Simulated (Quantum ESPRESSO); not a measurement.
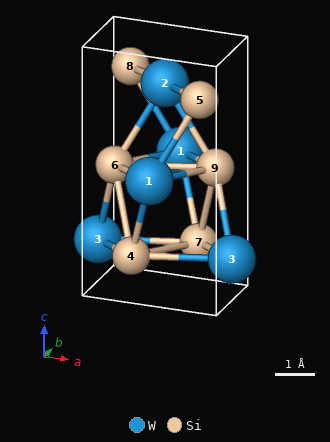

The structure as given in the input (ball-and-stick view of the cell of the calculation, seen slightly off an axis; atoms are numbered from 1 in the order of the input). Near neighbours in the crystal (not all of them lie inside the picture): W has 10 Si at 2.59 to 2.69 Å; Si has 5 Si at 2.57 to 2.69 Å and 5 W at 2.59 to 2.69 Å.

WSi2: single-point calculation (part 1 of 2)

System: WSi2 (P6₂22, 9 atoms in the cell).
Method: Kohn-Sham DFT of a periodic cell, PBE, SSSP 1.3 efficiency PBE, no spin polarisation (Quantum ESPRESSO 7.5).

The structure derives from a Materials Project entry.

## Log
```
This program is part of the open-source Quantum ESPRESSO suite
     for quantum simulation of materials; please cite
         "P. Giannozzi et al., J. Phys.:Condens. Matter 21 395502 (2009);
         "P. Giannozzi et al., J. Phys.:Condens. Matter 29 465901 (2017);
         "P. Giannozzi et al., J. Chem. Phys. 152 154105 (2020);
          URL
     in publications or presentations arising from this work. More details at

     Message from routine setup:
     using ibrav=0 with symmetry is DISCOURAGED, use correct ibrav instead

     K-points division:     npool     =       2
     Subspace diagonalization in iterative solution of the eigenvalue problem:
     a serial algorithm will be used

     G-vector sticks info
     --------------------
     sticks:   dense  smooth     PW     G-vecs:    dense   smooth      PW
     Sum        2299    1159    313               128969    45725    6883

     Using Slab Decomposition

     bravais-lattice index     =            0
     lattice parameter (alat)  =       8.7246  a.u.
     unit-cell volume          =     828.8028 (a.u.)^3
     number of atoms/cell      =            9
     number of atomic types    =            2
     number of electrons       =        66.00
     number of Kohn-Sham states=           44
     kinetic-energy cutoff     =      55.0000  Ry
     charge density cutoff     =     440.0000  Ry
     scf convergence threshold =      1.8E-09
     mixing beta               =       0.5000
     number of iterations used =            8  plain     mixing
     Exchange-correlation= PBE
                           (   1   4   3   4   0   0   0)

     celldm(1)=   8.724587  celldm(2)=   0.000000  celldm(3)=   0.000000
     celldm(4)=   0.000000  celldm(5)=   0.000000  celldm(6)=   0.000000

     crystal axes: (cart. coord. in units of alat)
               a(1) = (   1.000000   0.000000   0.000000 )
               a(2) = (  -0.500000   0.866025   0.000000 )
               a(3) = (   0.000000   0.000000   1.441073 )

     reciprocal axes: (cart. coord. in units 2 pi/alat)
               b(1) = (  1.000000  0.577350 -0.000000 )
               b(2) = (  0.000000  1.154701  0.000000 )
               b(3) = (  0.000000 -0.000000  0.693927 )

     PseudoPot. # 1 for W  read from file:
     W_pbe_v1.2.uspp.F.UPF
     Pseudo is Ultrasoft + core correction, Zval = 14.0
     Generated by new atomic code, or converted to UPF format
     Using radial grid of  923 points,  8 beta functions with:
                l(1) =   0
                l(2) =   0
                l(3) =   0
                l(4) =   1
                l(5) =   1
                l(6) =   2
                l(7) =   2
                l(8) =   3
     Q(r) pseudized with  6 coefficients,  rinner =    1.350   1.350   1.350
                                                       1.350   1.350   1.350
                                                       1.350

     PseudoPot. # 2 for Si read from file:
     Si.pbe-n-rrkjus_psl.1.0.0.UPF
     Pseudo is Ultrasoft + core correction, Zval =  4.0
     Generated using "atomic" code by A. Dal Corso  v.5.1
     Using radial grid of 1141 points,  6 beta functions with:
                l(1) =   0
                l(2) =   0
                l(3) =   1
                l(4) =   1
                l(5) =   2
                l(6) =   2
     Q(r) pseudized with 0 coefficients

     atomic species   valence    mass     pseudopotential
     W                14.00   183.84000     W ( 1.00)
     Si                4.00    28.08500     Si( 1.00)

     12 Sym. Ops. (no inversion) found ( 8 have fractional translation)

   Cartesian axes

     site n.     atom                  positions (alat units)
         1        W      tau(   1) = (   0.5000000   0.0000000   0.7205366  )
         2        W      tau(   2) = (   0.2500000   0.4330127   1.2008943  )
         3        W      tau(   3) = (  -0.2500000   0.4330127   0.2401789  )
         4        Si     tau(   4) = (   0.2454390   0.1417043   0.2401789  )
         5        Si     tau(   5) = (   0.7545610   0.1417043   1.2008943  )
         6        Si     tau(   6) = (  -0.0000000   0.2834085   0.7205366  )
         7        Si     tau(   7) = (   0.2545610   0.7243211   0.2401789  )
         8        Si     tau(   8) = (  -0.2545610   0.7243211   1.2008943  )
         9        Si     tau(   9) = (   0.5000000   0.5826169   0.7205366  )

     number of k points=    24  Fermi-Dirac smearing, width (Ry)=  0.0037
                       cart. coord. in units 2pi/alat
        k(    1) = (   0.0000000   0.0000000   0.0000000), wk =   0.0102041
        k(    2) = (   0.0000000   0.0000000   0.1734818), wk =   0.0204082
        k(    3) = (   0.0000000   0.0000000  -0.3469637), wk =   0.0102041
        k(    4) = (   0.0000000   0.1649572   0.0000000), wk =   0.0612245
        k(    5) = (   0.0000000   0.1649572   0.1734818), wk =   0.1224490
        k(    6) = (   0.0000000   0.1649572  -0.3469637), wk =   0.0612245
        k(    7) = (   0.0000000   0.3299144   0.0000000), wk =   0.0612245
        k(    8) = (   0.0000000   0.3299144   0.1734818), wk =   0.1224490
        k(    9) = (   0.0000000   0.3299144  -0.3469637), wk =   0.0612245
        k(   10) = (   0.0000000   0.4948717   0.0000000), wk =   0.0612245
        k(   11) = (   0.0000000   0.4948717   0.1734818), wk =   0.1224490
        k(   12) = (   0.0000000   0.4948717  -0.3469637), wk =   0.0612245
        k(   13) = (   0.1428571   0.2474358   0.0000000), wk =   0.0612245
        k(   14) = (   0.1428571   0.2474358   0.1734818), wk =   0.1224490
        k(   15) = (   0.1428571   0.2474358  -0.3469637), wk =   0.0612245
        k(   16) = (   0.1428571   0.4123930   0.0000000), wk =   0.1224490
        k(   17) = (   0.1428571   0.4123930   0.1734818), wk =   0.2448980
        k(   18) = (   0.1428571   0.4123930  -0.3469637), wk =   0.1224490
        k(   19) = (   0.1428571   0.5773503   0.0000000), wk =   0.0612245
        k(   20) = (   0.1428571   0.5773503   0.1734818), wk =   0.1224490
        k(   21) = (   0.1428571   0.5773503  -0.3469637), wk =   0.0612245
        k(   22) = (   0.2857143   0.4948717   0.0000000), wk =   0.0612245
        k(   23) = (   0.2857143   0.4948717   0.1734818), wk =   0.1224490
        k(   24) = (   0.2857143   0.4948717  -0.3469637), wk =   0.0612245

     Dense  grid:   128969 G-vectors     FFT dimensions: (  60,  60,  90)

     Smooth grid:    45725 G-vectors     FFT dimensions: (  45,  45,  60)

     Initial potential from superposition of free atoms

     starting charge      65.6956, renormalised to      66.0000

     negative rho (up, down):  1.875E-01 0.000E+00
     Starting wfcs are   63 randomized atomic wfcs

     Self-consistent Calculation

     iteration #  1     ecut=    55.00 Ry     beta= 0.50
     Davidson diagonalization with overlap
     ethr =  1.00E-02,  avg # of iterations =  3.6

     Threshold (ethr) on eigenvalues was too large:
     Diagonalizing with lowered threshold

     Davidson diagonalization with overlap
     ethr =  1.70E-04,  avg # of iterations =  6.4

     negative rho (up, down):  1.948E-01 0.000E+00

     total energy              =    -546.11857993 Ry
     estimated scf accuracy    <       0.13081145 Ry

     iteration #  2     ecut=    55.00 Ry     beta= 0.50
     Davidson diagonalization with overlap
     ethr =  1.98E-04,  avg # of iterations =  2.0

     negative rho (up, down):  2.010E-01 0.000E+00

     total energy              =    -546.12124007 Ry
     estimated scf accuracy    <       0.02685808 Ry

     iteration #  3     ecut=    55.00 Ry     beta= 0.50
     Davidson diagonalization with overlap
     ethr =  4.07E-05,  avg # of iterations =  3.6

     negative rho (up, down):  2.036E-01 0.000E+00

     total energy              =    -546.12397757 Ry
     estimated scf accuracy    <       0.00826085 Ry

     iteration #  4     ecut=    55.00 Ry     beta= 0.50
     Davidson diagonalization with overlap
     ethr =  1.25E-05,  avg # of iterations =  3.3

     negative rho (up, down):  2.044E-01 0.000E+00

     total energy              =    -546.12497269 Ry
     estimated scf accuracy    <       0.00024054 Ry

     iteration #  5     ecut=    55.00 Ry     beta= 0.50
     Davidson diagonalization with overlap
     ethr =  3.64E-07,  avg # of iterations =  5.7

     negative rho (up, down):  2.042E-01 0.000E+00

     total energy              =    -546.12503341 Ry
     estimated scf accuracy    <       0.00009731 Ry

     iteration #  6     ecut=    55.00 Ry     beta= 0.50
     Davidson diagonalization with overlap
     ethr =  1.47E-07,  avg # of iterations =  3.4

     negative rho (up, down):  2.039E-01 0.000E+00

     total energy              =    -546.12505569 Ry
     estimated scf accuracy    <       0.00000157 Ry

     iteration #  7     ecut=    55.00 Ry     beta= 0.50
     Davidson diagonalization with overlap
     ethr =  2.38E-09,  avg # of iterations =  4.2

     negative rho (up, down):  2.038E-01 0.000E+00

     total energy              =    -546.12505580 Ry
     estimated scf accuracy    <       0.00000083 Ry

     iteration #  8     ecut=    55.00 Ry     beta= 0.50
     Davidson diagonalization with overlap
     ethr =  1.25E-09,  avg # of iterations =  2.0

     negative rho (up, down):  2.038E-01 0.000E+00

     total energy              =    -546.12505599 Ry
     estimated scf accuracy    <       0.00000002 Ry

     iteration #  9     ecut=    55.00 Ry     beta= 0.50
     Davidson diagonalization with overlap
     ethr =  3.04E-11,  avg # of iterations =  3.2

     negative rho (up, down):  2.038E-01 0.000E+00

     End of self-consistent calculation

          k = 0.0000 0.0000 0.0000 (  5699 PWs)   bands (ev):

   -57.2678 -57.2561 -57.2561 -21.6227 -21.6200 -21.6200 -21.5964 -21.5964
   -21.5255 -21.4938 -21.4938 -21.4802   2.5050   5.7237   5.7237   9.5066
    10.0447  10.0447  10.7252  10.7252  11.5421  11.8972  11.8972  12.1680
    13.0859  13.0859  13.6034  13.6034  13.7255  13.7255  14.0639  14.5124
    16.1722  19.3091  19.3091  19.3738  19.4006  19.6971  19.7827  19.7827
    19.9535  19.9535  20.4190  20.4190

          k = 0.0000 0.0000 0.1735 (  5700 PWs)   bands (ev):

   -57.2668 -57.2600 -57.2532 -21.6517 -21.6155 -21.6037 -21.5912 -21.5752
   -21.5276 -21.5187 -21.4934 -21.4718   2.7407   4.4680   6.9539   9.6953
    10.0052  10.3191  10.3654  10.9311  11.1897  11.3892  11.5549  11.6291
    13.3173  13.4016  13.4125  13.7383  13.9546  14.2362  14.4999  14.5669
    16.7139  18.3589  19.1011  19.5905  19.6122  19.6321  19.6352  19.7218
    19.8917  19.9194  20.1967  20.2815

          k = 0.0000 0.0000-0.3470 (  5754 PWs)   bands (ev):

   -57.2639 -57.2639 -57.2522 -21.6632 -21.6067 -21.5994 -21.5994 -21.5298
   -21.5298 -21.5287 -21.5287 -21.4635   3.4222   3.4222   7.6637   9.5956
    10.1365  10.1365  10.2344  10.8969  10.8969  11.5031  11.5031  11.5348
    13.0419  13.3212  13.3212  13.3559  14.3629  14.3629  14.4857  16.3749
    16.3749  18.8585  19.0903  19.0903  19.3388  19.5106  19.5106  19.7314
    19.8248  20.1461  20.2129  20.2130

          k = 0.0000 0.1650 0.0000 (  5708 PWs)   bands (ev):

   -57.2673 -57.2566 -57.2561 -21.6409 -21.6255 -21.6068 -21.5949 -21.5925
   -21.5247 -21.4978 -21.4959 -21.4738   2.7195   5.8750   5.8983   8.5571
     9.3390   9.8542  10.5878  11.1297  11.7653  11.9604  12.5887  12.7502
    12.7862  13.1961  13.3907  13.6712  13.6939  13.8087  14.1098  14.3266
    16.1904  18.4173  18.7362  18.9818  19.1042  19.1417  19.3707  19.7905
    19.8305  20.0188  20.6963  21.0971

          k = 0.0000 0.1650 0.1735 (  5713 PWs)   bands (ev):

   -57.2663 -57.2600 -57.2537 -21.6533 -21.6232 -21.6063 -21.5923 -21.5696
   -21.5257 -21.5242 -21.4864 -21.4720   2.9520   4.6552   7.0817   8.6286
     9.4408   9.8417  10.4608  10.8603  11.1266  12.0072  12.3579  12.6136
    13.0133  13.2815  13.5446  13.6285  13.8800  14.0454  14.2505  14.8544
    16.5716  18.0056  18.6181  18.7439  18.9670  19.1059  19.4986  19.5265
    20.0386  20.2481  20.5621  20.6521

          k = 0.0000 0.1650-0.3470 (  5734 PWs)   bands (ev):

   -57.2639 -57.2634 -57.2527 -21.6626 -21.6125 -21.6025 -21.6022 -21.5424
   -21.5396 -21.5155 -21.5127 -21.4632   3.6222   3.6265   7.8116   8.7283
     9.0235  10.1260  10.1432  10.5764  11.3951  11.8254  12.0379  12.6036
    13.1706  13.2530  13.3797  13.4024  14.1386  14.1695  14.2774  16.3128
    16.4589  18.0457  18.2332  18.5170  18.8981  19.1247  19.3050  19.8391
    19.9457  20.0942  20.3133  20.6305

          k = 0.0000 0.3299 0.0000 (  5716 PWs)   bands (ev):

   -57.2659 -57.2579 -57.2561 -21.6565 -21.6352 -21.6046 -21.5936 -21.5826
   -21.5247 -21.5011 -21.4997 -21.4641   3.3410   6.2025   6.3819   7.2289
     8.5331   9.4753  10.2035  11.1719  11.8348  11.9809  12.0880  12.1544
    13.1356  13.5446  13.8717  13.9681  14.1820  14.3502  14.7044  14.7419
    15.7414  17.7383  18.0462  18.1817  18.6101  18.6577  19.3697  19.5919
    20.2369  20.2867  20.7485  21.6536

          k = 0.0000 0.3299 0.1735 (  5708 PWs)   bands (ev):

   -57.2652 -57.2600 -57.2548 -21.6561 -21.6391 -21.6067 -21.5956 -21.5643
   -21.5308 -21.5214 -21.4766 -21.4714   3.5637   5.1865   7.0167   7.5764
     8.5547   9.1805  10.4358  10.9501  11.0971  12.0136  12.6161  12.8436
    13.0108  13.5480  13.7082  13.8758  14.0382  14.3341  14.3774  15.4986
    16.0431  17.3275  17.8903  18.3171  18.5006  18.8207  19.1885  19.7530
    20.3032  20.4562  20.5845  21.2235
```

Timing: the PBE single point behind this (9 atoms in its input) needed 1.8 min (wall time) on 2 MPI ranks of Arm Neoverse V1. Launch command: `OMP_NUM_THREADS=1 mpirun -n 2 pw.x -nk 2 -in pw.in > pw.out`. The host was shared with other jobs, which can slow a run.
